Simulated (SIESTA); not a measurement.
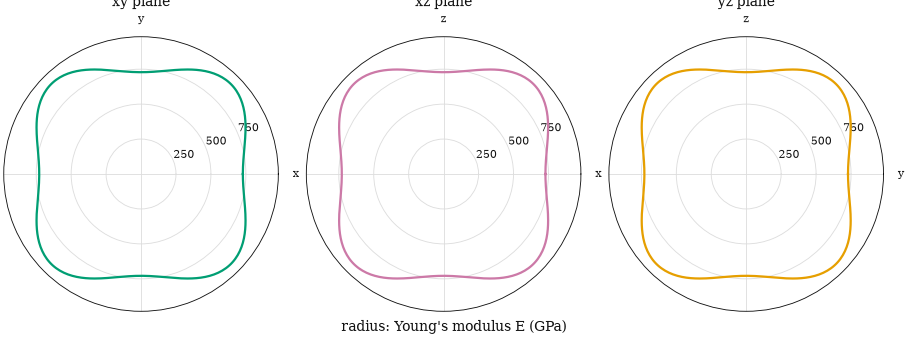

Plotted: Young's modulus as a function of direction in the xy, xz and yz planes.

Computed with SIESTA 5.4.2: DFT in numerical atomic orbitals with pseudopotentials, no spin polarisation; elastic constants in Voigt order on the axes of the given cell. Level: PBEsol.

Question: For which of these solids was it computed?
A. ZrC, Fm-3m (No. 225), 12.8 Å³/atom
B. CdS, Fm-3m (No. 225), 19.8 Å³/atom
C. BN, F-43m (No. 216), 5.9 Å³/atom

Answer: C, BN: E along x, y, z: 728, 728, 728 GPa. The others give: ZrC, E along x, y, z: 447, 447, 447 GPa; CdS, E along x, y, z: 121, 121, 121 GPa.

For BN, limits of the calculation: mulliken charges of long orbitals.

For CdS, limits of the calculation: mulliken charges of long orbitals.

For ZrC, limits of the calculation: mulliken charges of long orbitals.

Cost: 3 timed runs behind this (PBEsol elastic-constant; inputs of 2 atoms) took 5.5 to 30 min of wall time each, on one thread of various Arm Neoverse and Intel Xeon processors. The hosts were shared with other jobs.
